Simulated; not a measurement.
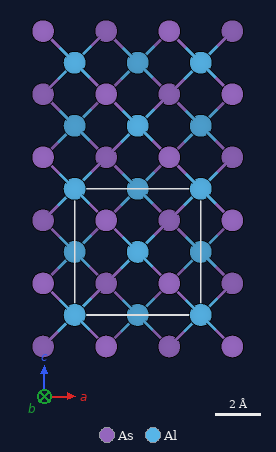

Starting structure of crystalline AlAs (set up in F-43m). A ball-and-stick model of the conventional cell (4 times the calculation's cell), repeated 1 × 1 × 2 with one cell outlined, seen along the b axis. Lengths and directions refer to the drawn axes.

The run lets cell and atoms move.

The calculation used Kohn-Sham DFT of a periodic cell, PBE0, built-in PAW.

The input:
```yaml
crystal:
  lattice:
    - [0.0, 2.8304, 2.8304]
    - [2.8304, 0.0, 2.8304]
    - [2.8304, 2.8304, 0.0]
  atoms:
    - { symbol: As, position: [0.75, 0.75, 0.75] }
    - { symbol: Al, position: [0.0, 0.0, 0.0] }
hamiltonian:
  xc: pbe0
  pseudopotentials: { kind: paw }
kpoints:
  mp_grid: { grid: [4, 4, 4] }
scf:
  occupations: { method: fermi_dirac, width: 0.05 }
output:
  forces: true
  stress: true
relax:
  f_tol: 0.01
  max_steps: 40
  cell: { stress_tol: 0.05 }
```

Launched with:
```bash
dft run input.yaml --threads 2 --pin off --max-ram 5632MiB --backend cpu --events-out ev --progress --plain --runs-dir out
```

Q: Predict the outcome.

A: No atom moves by more than 0.005 Å relative to the cell. Cell: a = b = c 5.661 → 5.687 Å (+0.5 %). Volume +1.4 %. Some distances before and after: Al–As 2.451 → 2.462 Å. The space group stays F-43m (No. 216). Over 2 accepted moves (3 points after the start) the energy falls by 2.0 meV per cell of the calculation. All forces vanish by symmetry, so only the cell relaxes. Pressure: 1.08 GPa at the start and 0.00 GPa at the end. At 1 point the geometry stayed and the basis and grid were re-selected for the new cell (energy shift of 0.1 meV per cell of the calculation at most each time).

Step by step:

```csv
step,"E − E(0), meV/atom","pressure, GPa","volume, Å³/atom",note
0,0.00,1.08,22.675,
1,-0.97,0.07,22.966,
2,-0.97,0.00,22.985,
3,-1.02,0.00,22.985,"same geometry, new basis"
```

Timing: the PBE0 cell relaxation behind this (2 atoms in its input) took 52 s of wall time on 2 threads of Intel Xeon at 2.5 GHz (Skylake/Cascade Lake), with a peak memory of 0.68 GiB. The host was shared with other jobs. The program was a development build.
